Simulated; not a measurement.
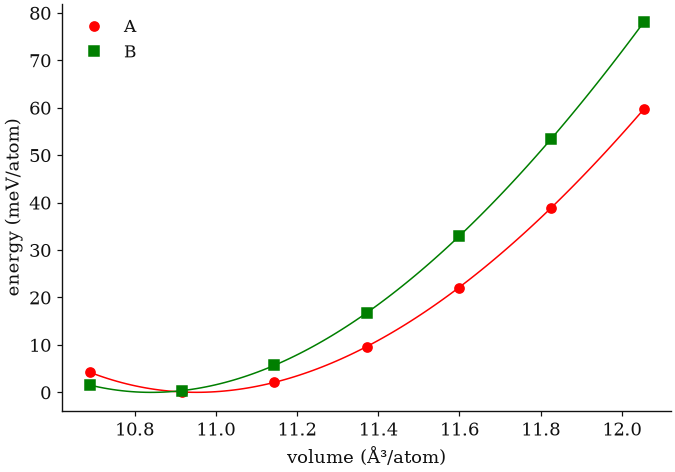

The figure compares two calculations of the energy against volume, each curve from its own zero. The first is for SnO₂, space group Fm-3m (No. 225).

The cell holds 3 atoms.

How it was computed, with an electronic-structure code: all-electron LAPW DFT, no spin polarisation; energies at scaled volumes of the given cell, shape and fractions fixed, counted from the fit's minimum, third-order Birch-Murnaghan fit. Level: PBEsol.

```tsv
setting	value
k mesh	9×9×9
occupations	Fermi–Dirac
smearing width	0.05 eV
potentials	all electron LAPW, scalar relativistic
program settings	basis error eV/atom 0.002
```

In the second, the level changes from PBEsol to r2SCAN.

Which of A and B is the second calculation, and what did the change do?

Answer. B. The equilibrium volume falls from 10.95 to 10.84 Å³/atom (−1.0 %) and the bulk modulus rises from 206 to 228 GPa (+11 %).

V0 and the bulk modulus come from third-order Birch–Murnaghan fits.

Wall time of the runs with 3 atoms in the input: PBEsol equation of state, 34 s; r2SCAN equation of state, 46 s. They ran on 2 threads of AMD EPYC 7R13 (Zen 3). This isn't a like-for-like benchmark. The hosts were shared, so the times are rough. The program was a development build.
